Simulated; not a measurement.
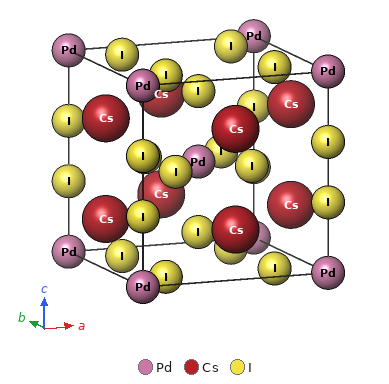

The image is a spheres-only drawing of a crystal, viewed slightly off an axis. The parallelepiped is the conventional unit cell.

- The compound is Cs$_{2}$PdI$_{6}$.
- The structure has I4/mmm (No. 139) symmetry and a body-centred tetragonal lattice.
- With Z = 2, the cell contains 4 Cs, 2 Pd, 12 I.
- The neighbours of Pd are six I in a distorted octahedral arrangement. Each Cs has twelve I. I takes two kinds of site: 8h with four Cs and one Pd; 4e with four Cs, one Pd and one I in a distorted octahedral arrangement.

Where the cell comes from: a measured structure from the Crystallography Open Database, scaled to 100.3 % of the listed volume. No relaxation was applied. It was run through an electronic-structure code as a DFT input.
